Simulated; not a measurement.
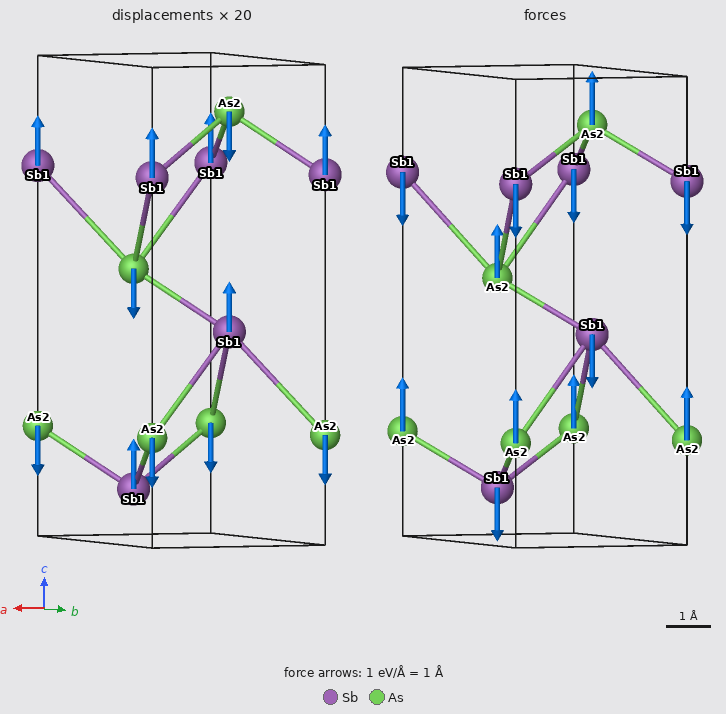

Left: solid SbAs (set up in R3m) in its unrelaxed database cell, with blue arrows for the displacements applied to it (without the part that the change of the cell carries along). Right: the displaced structure with the computed forces. Besides, the cell is strained by −2.5 % along c and −1.0 % across it (volume −4.4 %). Style: ball-and-stick. Shown: the conventional cell (3 times the calculation's cell), from a free direction. Lengths and directions refer to the drawn axes.

These are results of DFT PBEsol, scalar-relativistic, plane waves, PAW, not measurements. (plane-wave cutoff 420 eV; k-point mesh 12 × 12 × 12; occupations gaussian; smearing width 0.1 eV; no spin polarisation)

> Where do the forces point?

Atoms are displaced by 0.06 Å relative to the cell: As2 0.06 Å along −c, Sb1 0.06 Å along +c. No relaxation follows. Some distances before and after: As–Sb 2.729 → 2.634 Å, As–Sb 3.303 → 3.329 Å. The space group stays R3m (No. 160). It costs 44.3 meV per atom. The pressure goes from −1.7 to 3.6 GPa. The principal stresses (compression positive) are 2.9 GPa along c and 3.9 GPa across it. The largest forces, 1.3 eV/Å, act on Sb1 and As2; on Sb1 it points along −c. The forces point straight back along the displacements (cosine −1.00).

Of two timed runs behind this (PBEsol single point; inputs of 2 atoms), the shorter took 13 s of wall time and the longer 14 s, on one thread (processor not recorded). The program was a development build.
